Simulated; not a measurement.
## What a change does: single-point calculation on GaP

System: GaP (F-43m, 2 atoms in the cell).
Method of run 1: DFT PBE, scalar-relativistic, plane waves, PAW, no spin polarisation.

The structure derives from an entry of the Crystallography Open Database. Text and figures count atoms from 1; the logs count them from 0 in places.

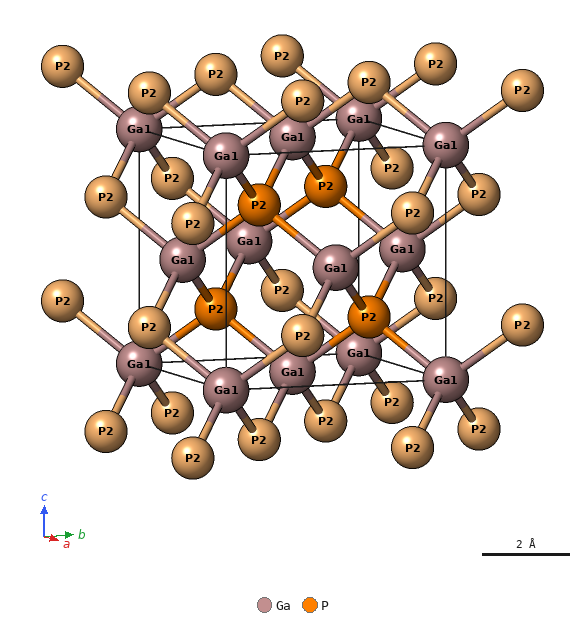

Fig. 1: The structure as given in the input (ball-and-stick view of the cell 4 times as large as that of the calculation, set on its symmetry axes, seen slightly off an axis; neighbours outside the cell are drawn fainter; atoms are numbered from 1 in the order of the input). An atom can appear more than once, as a periodic image.

Input file, run 1:
```yaml
crystal:
  lattice:
    - [0.0, 2.72525, 2.72525]
    - [2.72525, 0.0, 2.72525]
    - [2.72525, 2.72525, 0.0]
  atoms:
    - { symbol: Ga, position: [0.0, 0.0, 0.0] }
    - { symbol: P, position: [0.75, 0.75, 0.75] }
basis:
  ecutwfc: 420
kpoints:
  mp_grid: { grid: [8, 8, 8] }
hamiltonian:
  xc: pbe
scf:
  occupations: { method: gaussian, width: 0.05 }
output:
  forces: true
  stress: true
  eigenvalues: true
  write_density: true
  write_potential: true
  elf: true
  volumetric_format: npy
```

Command:
```bash
dft run input.yaml --threads 1 --pin off --max-ram 2560MiB --backend cpu --events-out ev --progress --plain --runs-dir out
```

Hardware: 1 thread of AMD EPYC (Zen 5), 32 GiB of memory available, shared host.

Output, shortened to warnings, some set-up lines, iterations and results (run 1):
```
Basis set: ecut = 420 eV, 749 PW (Γ), exchange–correlation on 54×54×54 points (8 copies of the dense FFT grid, shifted against one another)
Symmetry: 24 space group operations
k-points: 29 of 512 (time reversal used)
Initial density: superposition of atomic densities (neutral atoms: chi_scale 0, normalization atom), corrected by the library's trained network
[...]
SCF iter   1: F=—  HF=-4539.548918 eV  |F-HF|=—  |Δ(HF+E_count)|=         —  Δρ=1.57e-3  dr2=1.33e-3  ethr=1.77e-3  ⟨swp⟩=6.2  Hψ=2506  notcnv=0
SCF iter   2: F=—  HF=-4539.548048 eV  |F-HF|=—  |Δ(HF+E_count)|=   8.70e-4  Δρ=1.30e-3  dr2=4.64e-4  ethr=7.41e-6  ⟨swp⟩=2.3  Hψ=920  notcnv=0
SCF iter   3: F=—  HF=-4539.547845 eV  |F-HF|=—  |Δ(HF+E_count)|=   2.03e-4  Δρ=4.33e-4  dr2=5.79e-5  ethr=2.58e-6  ⟨swp⟩=2.2  Hψ=613  notcnv=0
SCF iter   4: F=—  HF=-4539.547891 eV  |F-HF|=—  |Δ(HF+E_count)|=   4.52e-5  Δρ=1.28e-4  dr2=4.36e-6  ethr=3.22e-7  ⟨swp⟩=2.0  Hψ=644  notcnv=0
SCF iter   5: F=—  HF=-4539.547891 eV  |F-HF|=—  |Δ(HF+E_count)|=   8.09e-8  Δρ=3.16e-5  dr2=4.32e-7  ethr=2.42e-8  ⟨swp⟩=2.0  Hψ=641  notcnv=0
SCF iter   6: F=-4539.547891 eV  HF=-4539.547891 eV  |F-HF|=2.17e-8  |Δ(HF+E_count)|=   4.56e-7  Δρ=1.08e-5  dr2=2.88e-8  ethr=5.56e-10  ⟨swp⟩=11.0  Hψ=2900  notcnv=0
SCF 1 converged in 6 iterations: F = -4539.547891 eV  dr2 = 2.88e-8
SCF converged after 6 iterations
Free energy (F): -4539.547891 eV
Harris-Foulkes:  -4539.547891 eV  (|F-HF|=2.17e-8)
Internal energy: -4539.547891 eV  (E = F + TS)
E sigma→0 (E₀):  -4539.547891 eV
Fermi energy:    7.906503 eV
--- Per-component energies (eV) ---
  E_band       = -58.220068
  E_kinetic    = 186.315148
  E_local      = -2200.454363  (includes V_loc(G=0)·N_el)
  E_nonlocal   = 458.831763
  E_hartree    = 1017.548679
  E_xc         = -130.787459
  E_vxc        = -119.039701  (∫ρ·V_xc dr)
  E_paw        = -2558.356611  (= ΣΔE_a)
  E_vpaw       = -418.962779  (= ΣTr[D̂ρ^β])
  E_aug_tail   = -0.000104  (compensation charges beyond the density's cutoff)
  E_ewald      = -1312.644944
  E_smearing   = -0.000000  (= −TS)
  E_closure    = -0.000000  (closes the sum)
  Σ components = -4539.547891   (vs F -4539.547891, Δ=0.00e0)
--- Forces (eV/Å), atoms counted from 1 ---
  atom   1  Ga    -0.00000000    -0.00000000    -0.00000000
  atom   2  P      0.00000000    -0.00000000    -0.00000000
  max |Σ_I F_I| component: 7.40e-17 eV/Å
--- Stress (GPa, compression-positive) ---
        2.505251      -0.000000       0.000000
        0.000000       2.505251       0.000000
        0.000000       0.000000       2.505251
  P = ⅓ Tr σ = 2.5053 GPa (25.053 kbar)
```

The input of run 2 differs as follows (lines with − go, lines with + come):
```diff
-  mp_grid: { grid: [8, 8, 8] }
+  mp_grid: { grid: [10, 10, 10] }
```

How does run 2 compare with run 1?

The free energy of run 2 is 1.0 meV per atom lower, which measures how much it depends on this numerical setting. The gap on the mesh goes from 1.64 to 1.61 eV. The number of SCF iterations is the same. The irreducible k-points go from 29 to 47.

Output, shortened to warnings, some set-up lines, iterations and results (run 2):
```
Basis set: ecut = 420 eV, 749 PW (Γ), exchange–correlation on 54×54×54 points (8 copies of the dense FFT grid, shifted against one another)
Symmetry: 24 space group operations
k-points: 47 of 1000 (time reversal used)
Initial density: superposition of atomic densities (neutral atoms: chi_scale 0, normalization atom), corrected by the library's trained network
[...]
SCF iter   1: F=—  HF=-4539.550944 eV  |F-HF|=—  |Δ(HF+E_count)|=         —  Δρ=1.61e-3  dr2=1.45e-3  ethr=1.77e-3  ⟨swp⟩=6.1  Hψ=4018  notcnv=0
SCF iter   2: F=—  HF=-4539.550046 eV  |F-HF|=—  |Δ(HF+E_count)|=   8.98e-4  Δρ=1.32e-3  dr2=4.77e-4  ethr=8.03e-6  ⟨swp⟩=2.3  Hψ=1504  notcnv=0
SCF iter   3: F=—  HF=-4539.549841 eV  |F-HF|=—  |Δ(HF+E_count)|=   2.05e-4  Δρ=4.29e-4  dr2=5.74e-5  ethr=2.65e-6  ⟨swp⟩=2.0  Hψ=997  notcnv=0
SCF iter   4: F=—  HF=-4539.549886 eV  |F-HF|=—  |Δ(HF+E_count)|=   4.48e-5  Δρ=1.20e-4  dr2=4.06e-6  ethr=3.19e-7  ⟨swp⟩=2.0  Hψ=1032  notcnv=0
SCF iter   5: F=—  HF=-4539.549886 eV  |F-HF|=—  |Δ(HF+E_count)|=   7.90e-7  Δρ=3.29e-5  dr2=4.01e-7  ethr=2.26e-8  ⟨swp⟩=2.0  Hψ=1048  notcnv=0
SCF iter   6: F=-4539.549887 eV  HF=-4539.549887 eV  |F-HF|=2.62e-8  |Δ(HF+E_count)|=   4.32e-7  Δρ=9.49e-6  dr2=2.28e-8  ethr=5.56e-10  ⟨swp⟩=11.0  Hψ=4673  notcnv=0
SCF 1 converged in 6 iterations: F = -4539.549887 eV  dr2 = 2.28e-8
SCF converged after 6 iterations
Free energy (F): -4539.549887 eV
Harris-Foulkes:  -4539.549887 eV  (|F-HF|=2.62e-8)
Internal energy: -4539.549887 eV  (E = F + TS)
E sigma→0 (E₀):  -4539.549887 eV
Fermi energy:    7.886791 eV
--- Per-component energies (eV) ---
  E_band       = -58.225633
  E_kinetic    = 186.305227
  E_local      = -2200.436103  (includes V_loc(G=0)·N_el)
  E_nonlocal   = 458.823563
  E_hartree    = 1017.533676
  E_xc         = -130.787836
  E_vxc        = -119.039685  (∫ρ·V_xc dr)
  E_paw        = -2558.343366  (= ΣΔE_a)
  E_vpaw       = -418.939930  (= ΣTr[D̂ρ^β])
  E_aug_tail   = -0.000104  (compensation charges beyond the density's cutoff)
  E_ewald      = -1312.644944
  E_smearing   = -0.000000  (= −TS)
  E_closure    = 0.000000  (closes the sum)
  Σ components = -4539.549887   (vs F -4539.549887, Δ=0.00e0)
--- Forces (eV/Å), atoms counted from 1 ---
  atom   1  Ga    -0.00000000     0.00000000    -0.00000000
  atom   2  P      0.00000000     0.00000000     0.00000000
  max |Σ_I F_I| component: 9.25e-17 eV/Å
--- Stress (GPa, compression-positive) ---
        2.507060       0.000000      -0.000000
        0.000000       2.507060       0.000000
       -0.000000       0.000000       2.507060
  P = ⅓ Tr σ = 2.5071 GPa (25.071 kbar)
```

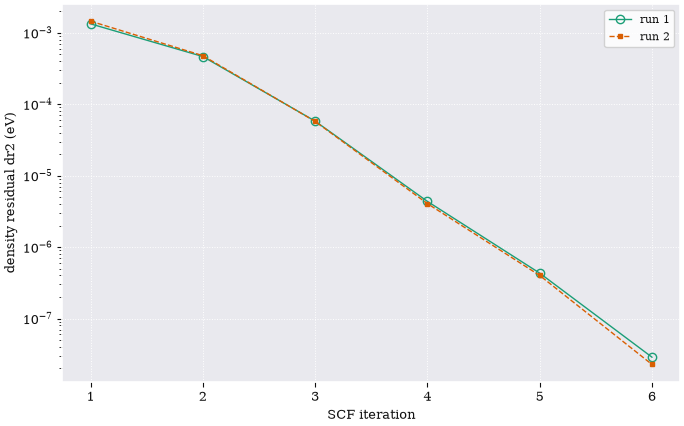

Fig. 2: Convergence of the two runs: density residual dr2 against the SCF iteration. Run 1 takes 6 iterations in all, and run 2 takes 6.

The two runs side by side:

| quantity | run 1 | run 2 |
| --- | --- | --- |
| outcome | converged | converged |
| free energy per atom (eV) | −2269.7739 | −2269.7749 |
| gap on the mesh (eV) | 1.64 | 1.61 |
| pressure (GPa) | 2.51 | 2.51 |
| largest force (eV/Å) | 0.000 | 0.000 |
| SCF iterations | 6 | 6 |
| irreducible k-points | 29 | 47 |
| plane waves at Γ | 749 | 749 |
| wall time (shared host) | 0.91 s | 1.3 s |
